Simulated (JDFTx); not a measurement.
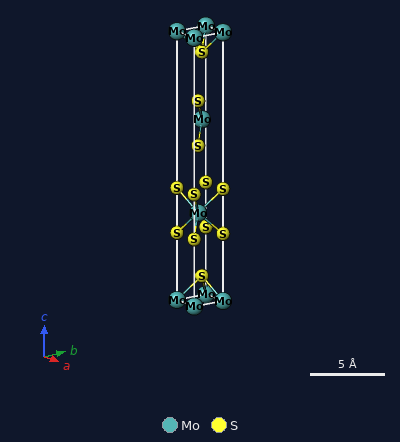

The structure (ball-and-stick view of the cell 3 times as large as that of the calculation, set on its symmetry axes, seen slightly off an axis). An atom can appear more than once, as a periodic image. Near neighbours in the periodic cell (some may lie outside the picture): Mo has 6 S at 2.39 Å; S has 3 Mo at 2.39 Å.

Single-point calculation at one volume of an equation of state, with input and output: MoS₂

The run: single-point calculation at one volume of an equation of state of MoS₂ (R3m, 3 atoms in the cell). Method and program: Kohn-Sham DFT of a periodic cell, PBEsol, PseudoDojo-SR-PBEsol-0.4.1-standard, no spin polarisation (JDFTx 1.7.0 (patched build)).

The structure derives from an entry of the Crystallography Open Database. It belongs to a series of runs on one base structure; here: volume scaled by 1.0.

**What the program printed**
```
*************** JDFTx 1.7.0 (patched build) ***************

Input parsed successfully to the following command list (including defaults):
[... the input with its defaults ...]

---------- Setting up symmetries ----------

Non-trivial transmission matrix:
[   1   0   0  ]
[  -1   1   0  ]
[   0  -1   1  ]
with reduced lattice vectors:
[      5.971535     -2.985767      0.000000  ]
[      0.000000      5.171501     -3.447667  ]
[      0.000000      0.000000     11.621816  ]

Found 12 point-group symmetries of the bravais lattice
Found 6 space-group symmetries with basis
Applied RMS atom displacement 0 bohrs to make symmetries exact.

---------- Initializing the Grid ----------
R =
[      2.98577     -2.98577            0  ]
[      1.72383      1.72383     -3.44767  ]
[      11.6218      11.6218      11.6218  ]
unit cell volume = 358.903
G =
[    1.05219   0.607482   0.180212  ]
[   -1.05219   0.607482   0.180212  ]
[ 1.4987e-17   -1.21496   0.180212  ]
Minimum fftbox size, Smin = [  100  100  100  ]
Chosen fftbox size, S = [  100  100  100  ]

---------- Initializing tighter grid for wavefunction operations ----------
R =
[      2.98577     -2.98577            0  ]
[      1.72383      1.72383     -3.44767  ]
[      11.6218      11.6218      11.6218  ]
unit cell volume = 358.903
G =
[    1.05219   0.607482   0.180212  ]
[   -1.05219   0.607482   0.180212  ]
[ 1.4987e-17   -1.21496   0.180212  ]
Minimum fftbox size, Smin = [  72  72  72  ]
Chosen fftbox size, S = [  72  72  72  ]

---------- Exchange Correlation functional ----------
Initalized PBEsol GGA exchange.
Initalized PBEsol GGA correlation.

---------- Setting up pseudopotentials ----------
Width of ionic core gaussian charges (only for fluid interactions / plotting) set to 0

Reading pseudopotential file 'pseudo/Mo.upf':
  'Mo' pseudopotential, 'PBESOL' functional
  Generated using ONCVPSP code by D. R. Hamann
  14 valence electrons, 4 orbitals, 6 projectors, 1001 radial grid points, with lMax = 2
    4S    l: 0   occupation:  2.0   eigenvalue: -2.363064
    4P    l: 1   occupation:  6.0   eigenvalue: -1.413234
    4D    l: 2   occupation:  5.0   eigenvalue: -0.138516
    5S    l: 0   occupation:  1.0   eigenvalue: -0.151378
  Core radius for overlap checks: 1.35 bohrs.

Reading pseudopotential file 'pseudo/S.upf':
  'S' pseudopotential, 'PBESOL' functional
  Generated using ONCVPSP code by D. R. Hamann
  6 valence electrons, 2 orbitals, 6 projectors, 1001 radial grid points, with lMax = 2
    3S    l: 0   occupation:  2.0   eigenvalue: -0.631879
    3P    l: 1   occupation:  4.0   eigenvalue: -0.256451
  Core radius for overlap checks: 1.58 bohrs.

Initialized 2 species with 3 total atoms.

Folded 1 k-points by 10x10x10 to 1000 k-points.

---------- Setting up k-points, bands, fillings ----------
Adding inversion symmetry to k-mesh for non-inversion-symmetric unit cell.
Reduced to 116 k-points under symmetry.
Computing the number of bands and number of electrons
Calculating initial fillings.
nElectrons:  26.000000   nBands: 19   nStates: 116

----- Setting up reduced wavefunction bases (one per k-point) -----
average nbasis = 4336.639 , ideal nbasis = 4336.711

---------- Setting up ewald sum ----------
Optimum gaussian width for ewald sums = 2.615953 bohr.
Real space sum over 2197 unit cells with max indices [  6  6  6  ]
Reciprocal space sum over 4913 terms with max indices [  8  8  8  ]

---------- Allocating electronic variables ----------
Initializing wave functions:  linear combination of atomic orbitals
Note: number of bands (19) exceeds available atomic orbitals (18)
Mo pseudo-atom occupations:   s ( 2 2 )  p ( 6 )  d ( 4 )
S pseudo-atom occupations:   s ( 2 )  p ( 4 )
	FillingsUpdate:  mu: +0.683738375  nElectrons: 26.000000
LCAOMinimize: Iter:   0  F: -88.6585165398038413  |grad|_K:  1.154e-02  alpha:  1.000e+00
LCAOMinimize: 	Step increased F by 1.334406e-01, reducing alpha to 4.003989e-02.
	FillingsUpdate:  mu: +0.590158234  nElectrons: 26.000000
LCAOMinimize: Iter:   1  F: -88.8196563315881917  |grad|_K:  6.809e-03  alpha:  4.004e-02  linmin: -4.631e-01  cgtest:  1.150e+00
[... 16 lines of inner loops ...]
LCAOMinimize: Iter:   7  F: -88.9575524033208467  |grad|_K:  1.636e-06  alpha:  4.071e-01  linmin:  1.933e-05  cgtest: -1.024e-03
	FillingsUpdate:  mu: +0.430760655  nElectrons: 26.000000
LCAOMinimize: Iter:   8  F: -88.9575524295684943  |grad|_K:  1.389e-07  alpha:  4.682e-01  linmin: -5.774e-05  cgtest:  3.291e-03
LCAOMinimize: Converged (|Delta F|<1.000000e-06 for 2 iters).

-------- Electronic minimization -----------
Will mix electronic density at each iteration.
	FillingsUpdate:  mu: +0.430760655  nElectrons: 26.000000
	FillingsUpdate:  mu: +0.419952214  nElectrons: 26.000000
SCF: Cycle:  0   F: -89.039301531255475   dF: -8.175e-02   |Residual|: 1.548e-01   |deigs|: 8.598e-02
	FillingsUpdate:  mu: +0.422917325  nElectrons: 26.000000
SCF: Cycle:  1   F: -89.105434984441487   dF: -6.613e-02   |Residual|: 7.669e-02   |deigs|: 7.311e-03
	FillingsUpdate:  mu: +0.418614600  nElectrons: 26.000000
SCF: Cycle:  2   F: -89.119302392305329   dF: -1.387e-02   |Residual|: 2.710e-02   |deigs|: 7.421e-03
	FillingsUpdate:  mu: +0.421523170  nElectrons: 26.000000
SCF: Cycle:  3   F: -89.121056686198514   dF: -1.754e-03   |Residual|: 1.482e-02   |deigs|: 3.714e-03
	FillingsUpdate:  mu: +0.422936849  nElectrons: 26.000000
SCF: Cycle:  4   F: -89.120868160769177   dF: +1.885e-04   |Residual|: 8.102e-03   |deigs|: 1.010e-03
	FillingsUpdate:  mu: +0.422870660  nElectrons: 26.000000
SCF: Cycle:  5   F: -89.121109601343164   dF: -2.414e-04   |Residual|: 1.771e-03   |deigs|: 5.684e-04
	FillingsUpdate:  mu: +0.422914608  nElectrons: 26.000000
SCF: Cycle:  6   F: -89.121116060636353   dF: -6.459e-06   |Residual|: 8.428e-04   |deigs|: 1.662e-04
	FillingsUpdate:  mu: +0.423034464  nElectrons: 26.000000
SCF: Cycle:  7   F: -89.121117178342701   dF: -1.118e-06   |Residual|: 1.776e-04   |deigs|: 1.265e-04
	FillingsUpdate:  mu: +0.423063171  nElectrons: 26.000000
SCF: Cycle:  8   F: -89.121117379733960   dF: -2.014e-07   |Residual|: 7.802e-05   |deigs|: 5.766e-05
	FillingsUpdate:  mu: +0.423061373  nElectrons: 26.000000
SCF: Cycle:  9   F: -89.121117459956821   dF: -8.022e-08   |Residual|: 8.103e-05   |deigs|: 4.488e-05
	FillingsUpdate:  mu: +0.423060421  nElectrons: 26.000000
SCF: Cycle: 10   F: -89.121117491542563   dF: -3.159e-08   |Residual|: 5.414e-05   |deigs|: 4.348e-05
	FillingsUpdate:  mu: +0.423062318  nElectrons: 26.000000
SCF: Cycle: 11   F: -89.121117507453150   dF: -1.591e-08   |Residual|: 1.493e-05   |deigs|: 4.802e-05
	FillingsUpdate:  mu: +0.423062238  nElectrons: 26.000000
SCF: Cycle: 12   F: -89.121117511827919   dF: -4.375e-09   |Residual|: 8.772e-06   |deigs|: 4.085e-05
	FillingsUpdate:  mu: +0.423061627  nElectrons: 26.000000
SCF: Cycle: 13   F: -89.121117514063087   dF: -2.235e-09   |Residual|: 4.759e-06   |deigs|: 4.435e-05
	FillingsUpdate:  mu: +0.423061676  nElectrons: 26.000000
SCF: Cycle: 14   F: -89.121117514838105   dF: -7.750e-10   |Residual|: 2.254e-06   |deigs|: 3.091e-05
	FillingsUpdate:  mu: +0.423061720  nElectrons: 26.000000
SCF: Cycle: 15   F: -89.121117515246482   dF: -4.084e-10   |Residual|: 3.196e-06   |deigs|: 4.240e-05
SCF: Converged (|Delta E|<1.000000e-09 for 2 iters).

Setting wave functions to eigenvectors of Hamiltonian

# Stress tensor in Cartesian coordinates [Eh/a0^3]:
[  1.97061e-05            0            0  ]
[            0  1.97061e-05            0  ]
[            0            0 -8.11449e-05  ]

# Ionic positions in lattice coordinates:
ion Mo   0.000000000000000   0.000000000000000   0.000000000000000 1
ion S   0.417000000000000   0.417000000000000   0.417000000000000 1
ion S   0.250000000000000   0.250000000000000   0.250000000000000 1

# Forces in Cartesian coordinates:
force Mo  -0.000000000000000   0.000000000000000   0.001674557874237 1
force S  -0.000000000000000   0.000000000000000   0.003550378897239 1
force S  -0.000000000000000  -0.000000000000003  -0.005225205336621 1

# Energy components:
   Eewald =      -59.4751984970284440
       EH =       27.4907100007203944
     Eloc =      -85.4855702512014233
      Enl =       11.6384835699422169
      Exc =      -16.5916810248346245
 Exc_core =        3.2955213341328000
       KE =       30.0066174025369214
-------------------------------------
     Etot =      -89.1211174657321692
       TS =        0.0000000495143149
-------------------------------------
        F =      -89.1211175152464818

IonicMinimize: Iter:   0  F: -89.121117515246482  |grad|_K:  2.178e-03
IonicMinimize: None of the convergence criteria satisfied after 0 iterations.

#--- Lowdin population analysis ---
# oxidation-state Mo +0.270
# oxidation-state S -0.037 -0.032

Dumping 'run.eigStats' ...
	eMin: -1.851975 at state 115 ( [ +0.500000 +0.500000 +0.500000 ] spin 0 )
	HOMO: +0.408261 at state 115 ( [ +0.500000 +0.500000 +0.500000 ] spin 0 )
	mu  : +0.423062
	LUMO: +0.441765 at state 21 ( [ +0.000000 +0.200000 -0.200000 ] spin 0 )
	eMax: +0.739217 at state 113 ( [ +0.400000 +0.500000 +0.500000 ] spin 0 )
	HOMO-LUMO gap: +0.033504
	Optical gap  : +0.072088 at state 26 ( [ +0.000000 +0.300000 -0.300000 ] spin 0 )
Done!
```

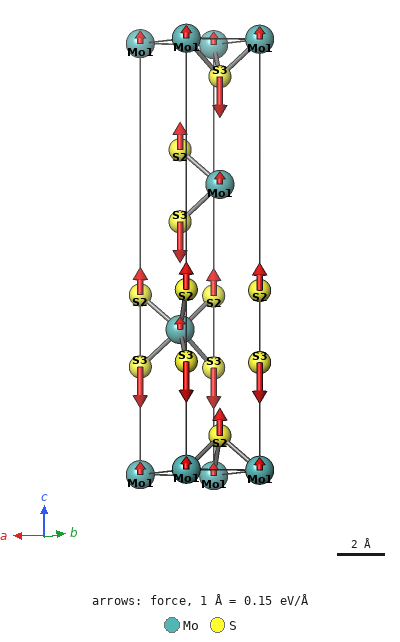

Forces on the atoms as red arrows (ball-and-stick view of the cell 3 times as large as that of the calculation, set on its symmetry axes, seen at an oblique angle; atoms are numbered from 1 in the order of the input). The largest act on S3 (0.27 eV/Å); S2 (0.18 eV/Å); Mo1 (0.09 eV/Å). The geometry is not a stationary point of this energy.

The run was set up as follows.

**Input**
```
lattice \
    2.9857672769    -2.9857672769     0.0000000000 \
    1.7238335410     1.7238335410    -3.4476670820 \
   11.6218156664    11.6218156664    11.6218156664
coords-type Lattice
ion Mo     0.0000000000     0.0000000000     0.0000000000 1
ion S      0.4170000000     0.4170000000     0.4170000000 1
ion S      0.2500000000     0.2500000000     0.2500000000 1

ion-species pseudo/Mo.upf
ion-species pseudo/S.upf
elec-cutoff 40 320
elec-ex-corr gga-PBEsol
kpoint-folding 10 10 10
elec-smearing Fermi 0.0018374661
elec-n-bands 19
electronic-SCF nIterations 100 energyDiffThreshold 1e-09
electronic-minimize nIterations 30 energyDiffThreshold 1e-7
forces-output-coords Cartesian

dump-name run.$VAR
dump End Ecomponents EigStats BandEigs Kpoints Forces Stress
```

Launched with:
```bash
jdftx -c 1 -i MoS2.in -o MoS2.out
```

**Key numbers**

| quantity | value |
| --- | --- |
| outcome | converged |
| space group (tolerance 0.01 Å) | R3m (160) |
| electrons treated | 26 |
| free energy | −2425.1092 eV |
| gap on the k-point mesh | 0.91 eV |
| pressure | 0.41 GPa |
| largest force (length of the vector) | 0.269 eV/Å |
| hardware | 1 thread of Intel Xeon (Granite Rapids), 32 GiB of memory available, shared host |
| wall time | 14 min |
| peak memory | 0.68 GiB |
